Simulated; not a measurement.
# Al17ZnN18 (cell charge −1, with a compensating background) (cell with a defect): what the fields show

Input file:

```
crystal:
  lattice:
    - [-4.6706711528, -2.6966132474, -4.9836450158]
    - [0.0, 5.3932264948, -4.9836450158]
    - [4.6706711528, -2.6966132474, -4.9836450158]
  atoms:
    - { symbol: Zn, position: [0.2791866028, 0.9458532695, 0.2791866028] }
    - { symbol: Al, position: [0.2784912266, 0.2786078871, 0.9440520759] }
    - { symbol: Al, position: [0.9440520759, 0.9451578932, 0.6119412205] }
    - { symbol: Al, position: [0.2784912266, 0.6107187425, 0.6119412205] }
    - { symbol: Al, position: [0.9440520759, 0.2786078871, 0.2784912266] }
    - { symbol: Al, position: [0.6119412205, 0.9451578932, 0.9440520759] }
    - { symbol: Al, position: [0.9454436577, 0.6121103243, 0.9454436577] }
    - { symbol: Al, position: [0.6117479155, 0.2784145821, 0.6117479155] }
    - { symbol: Al, position: [0.6119412205, 0.6107187425, 0.2784912266] }
    - { symbol: Al, position: [0.2236813559, 0.8903480226, 0.8868171468] }
    - { symbol: Al, position: [0.2227413453, 0.2227308552, 0.5560641885] }
    - { symbol: Al, position: [0.8868171468, 0.8903480226, 0.2236813559] }
    - { symbol: Al, position: [0.2236813559, 0.5534838134, 0.2236813559] }
    - { symbol: Al, position: [0.8890793119, 0.2227396474, 0.8890793119] }
    - { symbol: Al, position: [0.5560641885, 0.889408012, 0.5560641885] }
    - { symbol: Al, position: [0.8890793119, 0.5557459785, 0.5560729808] }
    - { symbol: Al, position: [0.5560641885, 0.2227308552, 0.2227413453] }
    - { symbol: Al, position: [0.5560729808, 0.5557459785, 0.8890793119] }
    - { symbol: "N", position: [0.1427888166, 0.8094554833, 0.1427888166] }
    - { symbol: "N", position: [0.1507125073, 0.1510889356, 0.8177041494] }
    - { symbol: "N", position: [0.8177041494, 0.817379174, 0.484422269] }
    - { symbol: "N", position: [0.1507125073, 0.4843708161, 0.484422269] }
    - { symbol: "N", position: [0.8177041494, 0.1510889356, 0.1507125073] }
    - { symbol: "N", position: [0.484422269, 0.817379174, 0.8177041494] }
    - { symbol: "N", position: [0.8177791769, 0.4844458436, 0.8177791769] }
    - { symbol: "N", position: [0.4844012578, 0.1510679245, 0.4844012578] }
    - { symbol: "N", position: [0.484422269, 0.4843708161, 0.1507125073] }
    - { symbol: "N", position: [0.4356061171, 0.1022727838, 0.0856327382] }
    - { symbol: "N", position: [0.4286233812, 0.4287740718, 0.7621074051] }
    - { symbol: "N", position: [0.0856327382, 0.1022727838, 0.4356061171] }
    - { symbol: "N", position: [0.4356061171, 0.7522994048, 0.4356061171] }
    - { symbol: "N", position: [0.0949919559, 0.427724081, 0.0949919559] }
    - { symbol: "N", position: [0.7621074051, 0.0952900479, 0.7621074051] }
    - { symbol: "N", position: [0.0949919559, 0.7616586226, 0.7610574143] }
    - { symbol: "N", position: [0.7621074051, 0.4287740718, 0.4286233812] }
    - { symbol: "N", position: [0.7610574143, 0.7616586226, 0.0949919559] }
  host:
    lattice:
      - [3.1137807686, 0.0, 0.0]
      - [-1.5568903843, 2.6966132474, 0.0]
      - [0.0, 0.0, 4.9836450158]
    atoms:
      - { symbol: Al, position: [0.6666666667, 0.3333333333, 0.4990218916] }
      - { symbol: Al, position: [0.3333333333, 0.6666666667, 0.9990218916] }
      - { symbol: "N", position: [0.6666666667, 0.3333333333, 0.8809781084] }
      - { symbol: "N", position: [0.3333333333, 0.6666666667, 0.3809781084] }
total_charge: -1
basis:
  ecutwfc: 420
  xc_grid: 2
kpoints:
  mp_grid: { grid: [2, 2, 2], shift: [0.5, 0.5, 0.5] }
hamiltonian:
  xc: pbesol
scf:
  occupations: { method: gaussian, width: 0.02 }
output:
  forces: true
  stress: false
  eigenvalues: true
  charged_corrections:
    defect_position: [0.27810381, 0.94477048, 0.27810381]
    epsilon: [[8.2039, 0.0, 0.0], [0.0, 8.2039, 0.0], [0.0, 0.0, 9.7608]]
  write_density: true
  write_potential: true
  elf: true
  volumetric_format: npy
relax:
  adjacent_minimum: "off"
  f_tol: 0.03
  max_steps: 40
```

Run with:

```sh
dft run input.yaml --threads 8 --pin off --max-ram 16384MiB --backend cpu --events-out ev --progress --plain --runs-dir out
```

The fields are those of the run's last geometry, not of the input's.

The calculation used DFT PBEsol, scalar-relativistic, plane waves, PAW.

Core electrons are frozen (PAW), and the valence fields are smoothed inside the atomic spheres.

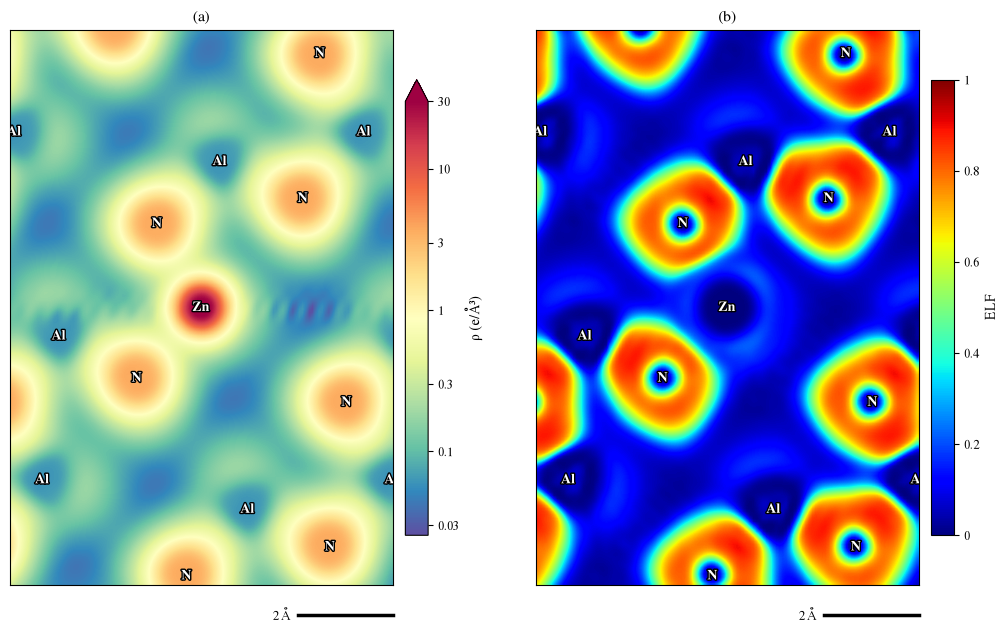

Figure 1. (a) valence charge density (pseudo); (b) ELF on the (011̄) plane of the calculation cell.

Interpret the plot.

The section cuts through Zn, Al and N sites. Al–N (1.86 Å): ρ is about 0.72 e/Å³ halfway; the ELF peaks at about 0.90 between the atoms; a polar covalent bond. Zn–N (2.02 Å): ρ is about 0.6 e/Å³ halfway; the ELF peaks at about 0.80 in the valence shell of N, 0.7 Å from its nucleus, and is about 0.30 at the midpoint. Al–N (1.89 Å): ρ at the midpoint is about 0.69 e/Å³; the ELF peaks at about 0.90 between the atoms; a polar covalent bond. Between the atoms the lowest density in this plane is 0.03 e/Å³.

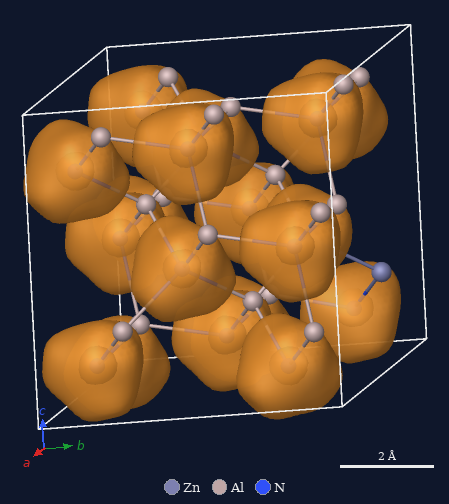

Figure 2. Isosurface of the ELF at 0.65 (orange), seen slightly off an axis. Only the valence region is drawn (cores and ρ < 0.01 e/Å³ removed). Sticks mark near contacts.

Identify the bonds, lone pairs and shells in this picture.

At this value the surface marks out 18 regions on N in which the atom's valence shell and bonds are merged, counted in one cell of 36 atoms. Regions shared between cells count once. Along the contacts the grid gives the following. Al–N (1.85 Å): the ELF peaks at about 0.90 between the atoms: a shared but strongly polarised pair. Zn–N (2.00 Å): the ELF peaks at about 0.80 in the valence shell of N, 0.7 Å from its nucleus, and is about 0.35 at the midpoint.

Metal or insulator at this level of theory?

It is gapped, with a Kohn–Sham gap of 4.8 eV on the k-point mesh, an upper bound to the gap of this method.

Timing: a run of the PBEsol relaxation behind this (36 atoms in its input) took 8.1 s (wall time) on 8 threads of Arm Neoverse V2, with a peak memory of 0.77 GiB. The machine was shared, and the program was a development build.
